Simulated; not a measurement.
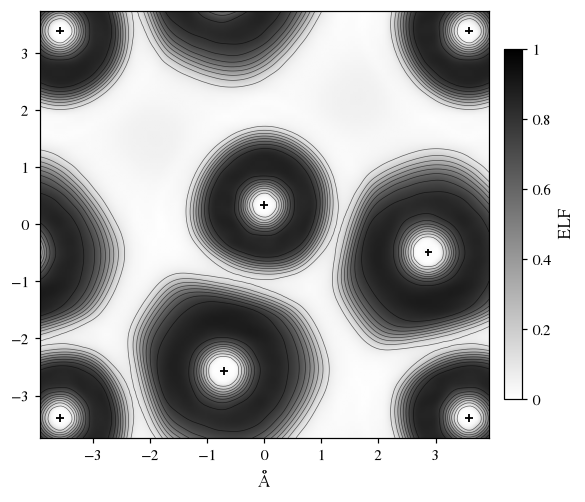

The ELF on a plane through atoms (crosses mark nuclei in the plane).

Theory: DFT PBE, scalar-relativistic, plane waves, PAW.

Candidates:
A. BaWO4, a = 5.69 Å, b = 5.69 Å, c = 12.87 Å, α = 90.00°, β = 90.00°, γ = 90.00°. Space group I4₁/a; a cell that goes back to a database of computed crystals (as listed there, or changed since), not necessarily the ambient phase.
B. SrZrS3, a = 7.17 Å, b = 9.82 Å, c = 6.78 Å, α = 90.00°, β = 90.00°, γ = 90.00°. Space group Pnma; a cell that goes back to a database of computed crystals (as listed there, or changed since), not necessarily the ambient phase.
C. AgPt27 (slab), a = 5.55 Å, b = 5.55 Å, c = 30.59 Å, α = 90.00°, β = 90.00°, γ = 60.00°. Computed without spin polarisation.

Which system is this?

Answer. Candidate B: SrZrS3 on the (010) plane of the conventional cell, which holds Sr and S. Sr–S (2.99 Å): the ELF peaks at about 0.85 in the valence shell of S, 0.9 Å from its nucleus, and drops to about 0.10 between the two atoms; a closed-shell, largely ionic contact.

Wall-clock times: PBE cell relaxation (2 runs, 12 to 20 atoms), 42 to 77 s each on 8 threads; PBE relaxation (28 atoms), 12 min on 4 threads. They ran on Arm Neoverse V1 or Arm Neoverse V2. The times give a sense of scale, and aren't a controlled comparison. The hosts were shared, and the program was a development build.
